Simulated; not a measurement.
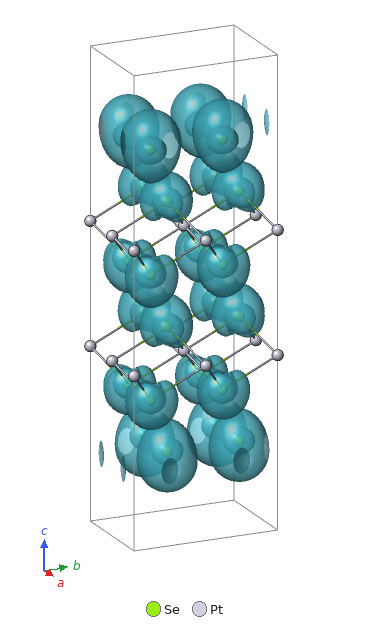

PtSe₃ (slab). Isosurface of the ELF at 0.7 (cyan), seen slightly off an axis. Only the valence region is drawn (cores and ρ < 0.01 e/Å³ removed). Sticks mark near contacts.

Not relaxed (largest force 0.9 eV/Å).

These are results of DFT PBEsol, scalar-relativistic, plane waves, PAW, not measurements.

In a PAW calculation such maps are meaningful between the atoms, not at the nuclei.

Input file:

```
crystal:
  lattice:
    - [3.7607249001, 0.0, 0.0]
    - [-1.88036245, 3.2568833001, 0.0]
    - [0.0, 0.0, 27.0544396188]
  atoms:
    - { symbol: Se, position: [0.3333333333, 0.6666666667, 0.2772188264] }
    - { symbol: Se, position: [0.6666666667, 0.3333333333, 0.3632608596] }
    - { symbol: Pt, position: [0.0, 0.0, 0.4101199215] }
    - { symbol: Se, position: [0.3333333333, 0.6666666667, 0.4569789834] }
    - { symbol: Se, position: [0.6666666667, 0.3333333333, 0.5430210166] }
    - { symbol: Pt, position: [0.0, 0.0, 0.5898800785] }
    - { symbol: Se, position: [0.3333333333, 0.6666666667, 0.6367391404] }
    - { symbol: Se, position: [0.6666666667, 0.3333333333, 0.7227811736] }
basis:
  ecutwfc: 420
kpoints:
  mp_grid: { grid: [9, 9, 1] }
hamiltonian:
  xc: pbesol
scf:
  occupations: { method: gaussian, width: 0.1 }
output:
  forces: true
  stress: true
  eigenvalues: true
  write_density: true
  write_potential: true
  elf: true
  volumetric_format: npy
efield:
  axis: 3
  dipole_correction: true
  ramp_width: 0.04
```

Run with:

```sh
dft run input.yaml --threads 1 --pin off --max-ram 2560MiB --backend cpu --events-out ev --progress --plain --runs-dir out
```

Identify the bonds, lone pairs and shells in this picture.

At this value the surface marks out six regions wrapped around Se (the valence shell of each), counted in one cell of 8 atoms. Counts are for one cell; the picture repeats the cell along the surface.

Values along some short contacts:
Pt–Se (2.51 Å): the ELF is about 0.45 at the midpoint.

Does the calculation give a band gap?

It is gapless in this calculation (a metal or semimetal).

Time and hardware: the PBEsol single point behind this (8 atoms in its input) needed 57 s of wall time on one thread of Intel Xeon at 2.7 GHz, with a peak memory of 0.66 GiB. The host was shared, and the program was a development build.
